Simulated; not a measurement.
Input

```
crystal:
  lattice:
    - [2.4589569351, 0.0, 0.0]
    - [-1.2294784676, 2.1295191726, 0.0]
    - [0.0, 0.0, 59.6135152347]
  atoms:
    - { symbol: C, position: [0.0, 0.0, 0.1258103967] }
    - { symbol: C, position: [0.6666666667, 0.3333333333, 0.1258146899] }
    - { symbol: C, position: [0.0, 0.0, 0.4697298734] }
    - { symbol: C, position: [0.3333333333, 0.6666666667, 0.4697255801] }
    - { symbol: C, position: [0.0, 0.0, 0.5302701266] }
    - { symbol: C, position: [0.6666666667, 0.3333333333, 0.5302744199] }
    - { symbol: C, position: [0.3333333333, 0.6666666667, 0.8741853101] }
    - { symbol: C, position: [0.0, 0.0, 0.8741896033] }
basis:
  ecutwfc: 420
kpoints:
  mp_grid: { grid: [15, 15, 1] }
hamiltonian:
  xc: pbesol
scf:
  occupations: { method: gaussian, width: 0.1 }
output:
  forces: true
  eigenvalues: true
  write_density: true
  write_potential: true
  elf: true
  volumetric_format: npy
relax:
  adjacent_minimum: "off"
  f_tol: 0.02
  max_steps: 60
efield:
  axis: 3
  dipole_correction: true
  ramp_width: 0.04
```

Run with:

```sh
dft run input.yaml --threads 1 --pin off --max-ram 2560MiB --backend cpu --events-out ev --progress --plain --runs-dir out
```

The fields are those of the relaxed geometry.

Theory: DFT PBEsol, scalar-relativistic, plane waves, PAW.

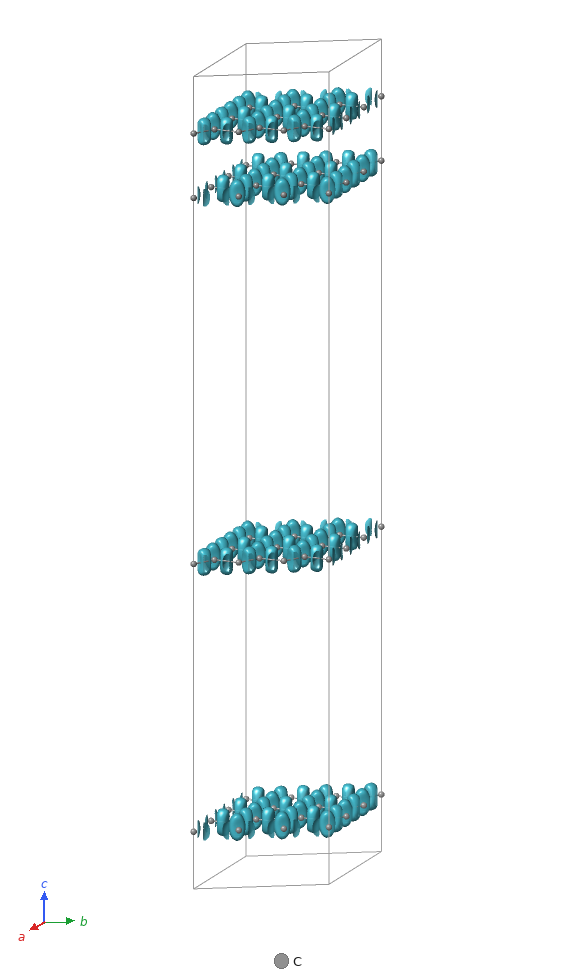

C (slab). Isosurface of the ELF at 0.75 (cyan), seen slightly off an axis. Core shells and regions of very low density are left out. Sticks mark near contacts.

Where are the electrons localised?

The surface consists of twelve regions between bonded C–C atoms, counted in one cell of 8 atoms. Counts are for one cell; the picture repeats the cell along the surface. Profiles from the grid: C–C (1.42 Å): the ELF peaks at about 0.95 between the atoms.

Does the calculation give a band gap?

It has no gap at the Fermi level at this level of theory.

Timing: the PBEsol relaxation behind this (8 atoms in its input) took 23 s of wall time on one thread of Intel Xeon Platinum 8559C (Emerald Rapids), with a peak memory of 0.59 GiB. The host was shared, and the program was a development build.
